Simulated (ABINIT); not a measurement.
# Phonons q calculation of Hf (part 1 of 2)

- system: Hf (2 atoms in the cell)
- method: Kohn-Sham DFT of a periodic cell, LDA, PseudoDojo NC SR LDA v0.4.1 standard, no spin polarisation (ABINIT 10.8.3)

The structure derives from an entry of the Crystallography Open Database.

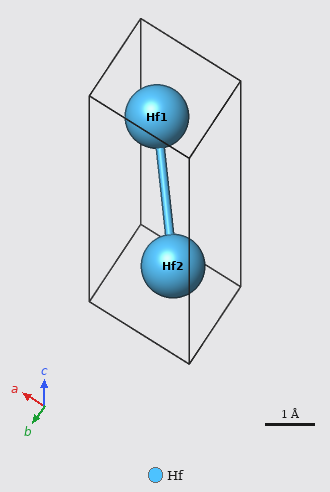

**Figure 1.** The structure as given in the input (ball-and-stick view of the cell of the calculation, seen at an oblique angle; atoms are numbered from 1 in the order of the input). An atom can appear more than once, as a periodic image.

### Key numbers

| quantity | value |
| --- | --- |
| outcome | converged |
| space group (tolerance 0.01 Å) | P6₃/mmc (194) |
| electrons treated | 24 |
| free energy | −3071.9171 eV |
| Fermi energy | 10.301 eV |
| gap on the k-point mesh | none (metallic) |
| pressure | −8.91 GPa |
| largest force (length of the vector) | under 0.001 eV/Å |
| hardware | 4 threads of Intel Xeon @ 2.50GHz (Skylake/Cascade Lake), 189 GiB of memory available, shared host |

Further notes kept with the run: chneut/=0 not allowed with q/=0 => chneut reset to 0 locally; asr/=0 not allowed with q/=0 => asr reset to 0 locally. Spin–orbit coupling is left out, which matters for Hf. The cell is under a tension of 8.9 GPa at this level, so it is not at its volume of zero pressure.

### Input
```
ndtset 3

pp_dirpath "./"
pseudos "Hf.upf"

acell 3*1.0 Angstrom
rprim
     3.1967000000     0.0000000000     0.0000000000
    -1.5983500000     2.7684234083     0.0000000000
     0.0000000000     0.0000000000     5.0578000000
ntypat 1
znucl 72
natom 2
typat 1 1
xred
            2/3            1/3            3/4
            1/3            2/3            1/4

ecut 26.0

ngkpt 12 12 6
nshiftk 1
shiftk 0.0 0.0 0.0

ixc 7

nband 20
occopt 7
tsmear 0.00734986

nstep 80

prteig 0
prtebands 0
prtwf 0
prtden 0
prtpot 0

kptopt1 1
tolvrs1 1.0e-15
prtwf1 1
tolwfr1 1.0e-14
nbdbuf1 4
nline1 6

rfphon2 1
rfatpol2 1 2
rfdir2 1 1 1
getwfk2 1
kptopt2 3
nqpt2 1
qpt2 1/2 0.0 0.0
tolvrs2 1.0e-8

rfphon3 1
rfatpol3 1 2
rfdir3 1 1 1
getwfk3 1
kptopt3 3
nqpt3 1
qpt3 1/3 1/3 0.0
tolvrs3 1.0e-8
```

Run as:
```bash
mpirun --bind-to none -np 4 abinit run.abi > log 2>&1
```

### The program's output
```
.Version 10.8.3 of ABINIT
 DATASET    1 : space group P6_3/m m c (#194); Bravais hP (primitive hexag.)
================================================================================
 Values of the parameters that define the memory need for DATASET  1.
     intxc =       0    ionmov =       0      iscf =       7    lmnmax =       8
     lnmax =       8     mgfft =      45  mpssoang =       4    mqgrid =    3001
     natom =       2  nloc_mem =       1    nspden =       1   nspinor =       1
    nsppol =       1      nsym =      24    n1xccc =    2501    ntypat =       1
    occopt =       7   xclevel =       1
       mpw =        1924          nfft =       40500          nkpt =          76
================================================================================
================================================================================

 DATASET    2 : space group P6_3/m m c (#194); Bravais hP (primitive hexag.)
================================================================================
 Values of the parameters that define the memory need for DATASET  2 (RF).
     intxc =       0      iscf =       7    lmnmax =       8     lnmax =       8
     mgfft =      45  mpssoang =       4    mqgrid =    3001     natom =       2
  nloc_mem =       1    nspden =       1   nspinor =       1    nsppol =       1
      nsym =      24    n1xccc =    2501    ntypat =       1    occopt =       7
   xclevel =       1
      nfft =       40500          nkpt =         864
================================================================================
================================================================================

 DATASET    3 : space group P6_3/m m c (#194); Bravais hP (primitive hexag.)
================================================================================
 Values of the parameters that define the memory need for DATASET  3 (RF).
     intxc =       0      iscf =       7    lmnmax =       8     lnmax =       8
     mgfft =      45  mpssoang =       4    mqgrid =    3001     natom =       2
  nloc_mem =       1    nspden =       1   nspinor =       1    nsppol =       1
      nsym =      24    n1xccc =    2501    ntypat =       1    occopt =       7
   xclevel =       1
      nfft =       40500          nkpt =         864
================================================================================
================================================================================

--------------------------------------------------------------------------------
------------- Echo of variables that govern the present computation ------------
--------------------------------------------------------------------------------
 -outvars: echo values of preprocessed input variables --------
            acell      1.8897261259E+00  1.8897261259E+00  1.8897261259E+00 Bohr
              amu      1.78490000E+02
             ecut      2.60000000E+01 Hartree
           getwfk1          0
           getwfk2          1
           getwfk3          1
                       outvar_i_n : Printing only first  50 k-points.
              ixc           7
           jdtset        1    2    3
                       outvar_i_n : Printing only first  50 k-points.
           kptopt1          1
           kptopt2          3
           kptopt3          3
         kptrlatt       12    0    0      0   12    0      0    0    6
          kptrlen      5.73471408E+01
            natom           2
            nband1         20
            nband2         20
            nband3         20
           nbdbuf1          4
           nbdbuf2          2
           nbdbuf3          2
           ndtset           3
            ngfft          30      30      45
             nkpt1         76
             nkpt2        864
             nkpt3        864
            nline1          6
            nline2          4
            nline3          4
             nqpt1          0
             nqpt2          1
             nqpt3          1
            nstep          80
             nsym          24
           ntypat           1
                       prtocc : prtvol=0, do not print more k-points.
                       prtocc : prtvol=0, do not print more k-points.
                       prtocc : prtvol=0, do not print more k-points.
           occopt           7
        optdriver1          0
        optdriver2          1
        optdriver3          1
           prtden           0
        prtebands           0
           prteig           0
            prtwf1          1
            prtwf2          0
            prtwf3          0
              qpt1     0.00000000E+00  0.00000000E+00  0.00000000E+00
              qpt2     5.00000000E-01  0.00000000E+00  0.00000000E+00
              qpt3     3.33333333E-01  3.33333333E-01  0.00000000E+00
           rfphon1          0
           rfphon2          1
           rfphon3          1
            rprim      3.1967000000E+00  0.0000000000E+00  0.0000000000E+00
                      -1.5983500000E+00  2.7684234083E+00  0.0000000000E+00
                       0.0000000000E+00  0.0000000000E+00  5.0578000000E+00
          spgroup         194
           tolvrs1     1.00000000E-15
           tolvrs2     1.00000000E-08
           tolvrs3     1.00000000E-08
           tolwfr1     1.00000000E-14
           tolwfr2     0.00000000E+00
           tolwfr3     0.00000000E+00
           tsmear      7.34986000E-03 Hartree
            typat      1  1
                       outvars : Printing only first  50 k-points.
           xangst      1.5983500000E+00  9.2280780277E-01  3.7933500000E+00
                      -2.9415272168E-16  1.8456156055E+00  1.2644500000E+00
            xcart      3.0204437533E+00  1.7438540141E+00  7.1683925997E+00
                      -5.5586808317E-16  3.4877080282E+00  2.3894641999E+00
             xred      6.6666666667E-01  3.3333333333E-01  7.5000000000E-01
                       3.3333333333E-01  6.6666666667E-01  2.5000000000E-01
            znucl       72.00000

================================================================================

 chkinp: Checking input parameters for consistency, jdtset=   1.

 chkinp: Checking input parameters for consistency, jdtset=   2.

 chkinp: Checking input parameters for consistency, jdtset=   3.

================================================================================
== DATASET  1 ==================================================================

--- !DatasetInfo
iteration_state: {dtset: 1, }
dimensions: {natom: 2, nkpt: 76, mband: 20, nsppol: 1, nspinor: 1, nspden: 1, mpw: 1924, }
cutoff_energies: {ecut:  26.0, pawecutdg:  -1.0, }
electrons: {nelect:   2.40000000E+01, charge:   0.00000000E+00, occopt:   7.00000000E+00, tsmear:   7.34986000E-03, }
meta: {optdriver: 0, ionmov: 0, optcell: 0, iscf: 7, paral_kgb: 0, }
...

 Exchange-correlation functional for the present dataset will be:
  LDA: Perdew-Wang 92 LSD fit to Ceperley-Alder data - ixc=7
  J.P.Perdew and Y.Wang, PRB 45, 13244 (1992)

 Real(R)+Recip(G) space primitive vectors, cartesian coordinates (Bohr,Bohr^-1):
 R(1)=  6.0408875  0.0000000  0.0000000  G(1)=  0.1655386  0.0955737  0.0000000
 R(2)= -3.0204438  5.2315620  0.0000000  G(2)=  0.0000000  0.1911475  0.0000000
 R(3)=  0.0000000  0.0000000  9.5578568  G(3)=  0.0000000  0.0000000  0.1046260
 Unit cell volume ucvol=  3.0205960E+02 bohr^3
 Angles (23,13,12)=  9.00000000E+01  9.00000000E+01  1.20000000E+02 degrees

 getcut: wavevector=  0.0000  0.0000  0.0000  ngfft=  30  30  45
         ecut(hartree)=     26.000   => boxcut(ratio)=   2.00558

--- Pseudopotential description ------------------------------------------------
- pspini: atom type   1  psp file is ./Hf.upf
  72.00000  12.00000  180309                  znucl, zion, pspdat
12 -1012 3 -1 1618                            pspcod,pspxc,lmax,lloc,mmax
     nproj     2     2     2     2

   1.05304316E+03                                ecore*ucvol(ha*bohr**3)
--------------------------------------------------------------------------------

================================================================================

--- !BeginCycle
iteration_state: {dtset: 1, }
solver: {iscf: 7, nstep: 80, nline: 6, wfoptalg: 0, }
tolerances: {tolwfr: 1.00E-14, tolvrs: 1.00E-15, }
...

     iter   Etot(hartree)      deltaE(h)  residm     vres2
 ETOT  1  -112.84472435143    -1.128E+02 3.895E-02 1.945E+01
 ETOT  2  -112.89059849679    -4.587E-02 7.330E-06 8.993E-01
 ETOT  3  -112.89087160975    -2.731E-04 8.003E-06 1.572E-03
 ETOT  4  -112.89087207697    -4.672E-07 1.103E-08 1.949E-05
 ETOT  5  -112.89087208164    -4.669E-09 8.243E-11 9.460E-08
 ETOT  6  -112.89087208166    -1.634E-11 3.343E-13 2.562E-09
 ETOT  7  -112.89087208166    -1.165E-12 2.054E-14 2.675E-11
 ETOT  8  -112.89087208166     1.279E-13 8.347E-15 4.433E-13
 ETOT  9  -112.89087208166    -4.121E-13 8.428E-15 4.689E-15
 ETOT 10  -112.89087208166     4.547E-13 8.447E-15 1.094E-16

 At SCF step   10  max residual=  8.45E-15 < tolwfr=  1.00E-14 AND vres2   =  1.09E-16 < tolvrs=  1.00E-15 =>converged.

 Cartesian components of stress tensor (hartree/bohr^3)
  sigma(1 1)=  3.00167293E-04  sigma(3 2)=  0.00000000E+00
  sigma(2 2)=  3.00167293E-04  sigma(3 1)=  0.00000000E+00
  sigma(3 3)=  3.08660237E-04  sigma(2 1)=  0.00000000E+00

--- !ResultsGS
iteration_state: {dtset: 1, }
comment   : Summary of ground state results
lattice_vectors:
- [  6.0408875,   0.0000000,   0.0000000, ]
- [ -3.0204438,   5.2315620,   0.0000000, ]
- [  0.0000000,   0.0000000,   9.5578568, ]
lattice_lengths: [   6.04089,    6.04089,    9.55786, ]
lattice_angles: [ 90.000,  90.000, 120.000, ] # degrees, (23, 13, 12)
lattice_volume:   3.0205960E+02
convergence: {deltae:  4.547E-13, res2:  1.094E-16, residm:  8.447E-15, diffor: null, }
etotal    :  -1.12890872E+02
entropy   :   0.00000000E+00
fermie    :   3.78559814E-01
cartesian_stress_tensor: # hartree/bohr^3
- [  3.00167293E-04,   0.00000000E+00,   0.00000000E+00, ]
- [  0.00000000E+00,   3.00167293E-04,   0.00000000E+00, ]
- [  0.00000000E+00,   0.00000000E+00,   3.08660237E-04, ]
pressure_GPa:  -8.9145E+00
xred      :
- [  6.6667E-01,   3.3333E-01,   7.5000E-01, Hf]
- [  3.3333E-01,   6.6667E-01,   2.5000E-01, Hf]
cartesian_forces: # hartree/bohr
- [  1.11434173E-29,  -1.93009650E-29,   2.88481902E-26, ]
- [ -1.11434173E-29,   1.93009650E-29,  -2.88481902E-26, ]
force_length_stats: {min:   2.88481988E-26, max:   2.88481988E-26, mean:   2.88481988E-26, }
...

 Integrated electronic density in atomic spheres:
 ------------------------------------------------
 Atom  Sphere_radius  Integrated_density
    1        2.00000          8.42491457
    2        2.00000          8.42491457
================================================================================

 ----iterations are completed or convergence reached----

 Mean square residual over all n,k,spin=   22.655E-16; max=  84.469E-16
 reduced coordinates (array xred) for    2 atoms
       0.666666666667      0.333333333333      0.750000000000
       0.333333333333      0.666666666667      0.250000000000
 rms dE/dt=  1.5919E-25; max dE/dt=  2.7573E-25; dE/dt below (all hartree)
    1      -0.000000000000      0.000000000000     -0.000000000000
    2       0.000000000000     -0.000000000000      0.000000000000

 cartesian coordinates (angstrom) at end:
    1      1.59835000000000     0.92280780276667     3.79335000000000
    2     -0.00000000000000     1.84561560553333     1.26445000000000

 cartesian forces (hartree/bohr) at end:
    1      0.00000000000000    -0.00000000000000     0.00000000000000
    2     -0.00000000000000     0.00000000000000    -0.00000000000000
 frms,max,avg= 1.6655515E-26 2.8848190E-26   0.000E+00  0.000E+00  0.000E+00 h/b

 cartesian forces (eV/Angstrom) at end:
    1      0.00000000000000    -0.00000000000000     0.00000000000000
    2     -0.00000000000000     0.00000000000000    -0.00000000000000
 frms,max,avg= 8.5646103E-25 1.4834336E-24   0.000E+00  0.000E+00  0.000E+00 e/A
 length scales=  1.889726125908  1.889726125908  1.889726125908 bohr
              =  1.000000000000  1.000000000000  1.000000000000 angstroms
 Fermi (or HOMO) energy (hartree) =   0.37856   Average Vxc (hartree)=  -0.44099
 Eigenvalues (hartree) for nkpt=  76  k points:
 kpt#   1, nband= 20, wtk=  0.00116, kpt=  0.0000  0.0000  0.0000 (reduced coord)
  -1.89620   -1.89357   -0.76137   -0.73401   -0.73401   -0.72926   -0.72926   -0.72917
   0.10836    0.24202    0.40627    0.41991    0.41991    0.43015    0.44973    0.44973
   0.47272    0.47272    0.57231    0.57231
      occupation numbers for kpt#   1
   2.00000    2.00000    2.00000    2.00000    2.00000    2.00000    2.00000    2.00000
   2.00000    2.00000    0.00000    0.00000    0.00000    0.00000    0.00000    0.00000
   0.00000    0.00000    0.00000    0.00000
 prteigrs : prtvol=0 or 1, do not print more k-points.

--- !EnergyTerms
iteration_state     : {dtset: 1, }
comment             : Components of total free energy in Hartree
kinetic             :  2.89257192828725E+01
hartree             :  1.42031005392559E+01
xc                  : -2.82395243393342E+01
Ewald energy        : -7.80846831566812E+01
psp_core            :  3.48620982265766E+00
local_psp           : -5.82590012014628E+01
non_local_psp       :  5.07859399223887E+00
internal            : -1.12889585060453E+02
'-kT*entropy'       : -1.28702120340392E-03
total_energy        : -1.12890872081657E+02
total_energy_eV     : -3.07191712385960E+03
band_energy         : -1.40952481531193E+01
...

 Cartesian components of stress tensor (hartree/bohr^3)
  sigma(1 1)=  3.00167293E-04  sigma(3 2)=  0.00000000E+00
  sigma(2 2)=  3.00167293E-04  sigma(3 1)=  0.00000000E+00
  sigma(3 3)=  3.08660237E-04  sigma(2 1)=  0.00000000E+00

-Cartesian components of stress tensor (GPa)         [Pressure= -8.9145E+00 GPa]
- sigma(1 1)=  8.83122665E+00  sigma(3 2)=  0.00000000E+00
- sigma(2 2)=  8.83122664E+00  sigma(3 1)=  0.00000000E+00
- sigma(3 3)=  9.08109768E+00  sigma(2 1)=  0.00000000E+00

================================================================================
== DATASET  2 ==================================================================

--- !DatasetInfo
iteration_state: {dtset: 2, }
dimensions: {natom: 2, nkpt: 864, mband: 20, nsppol: 1, nspinor: 1, nspden: 1, mpw: 1924, }
cutoff_energies: {ecut:  26.0, pawecutdg:  -1.0, }
electrons: {nelect:   2.40000000E+01, charge:   0.00000000E+00, occopt:   7.00000000E+00, tsmear:   7.34986000E-03, }
meta: {optdriver: 1, rfphon: 1, }
...

 mkfilename : getwfk/=0, take file _WFK from output of DATASET   1.
```
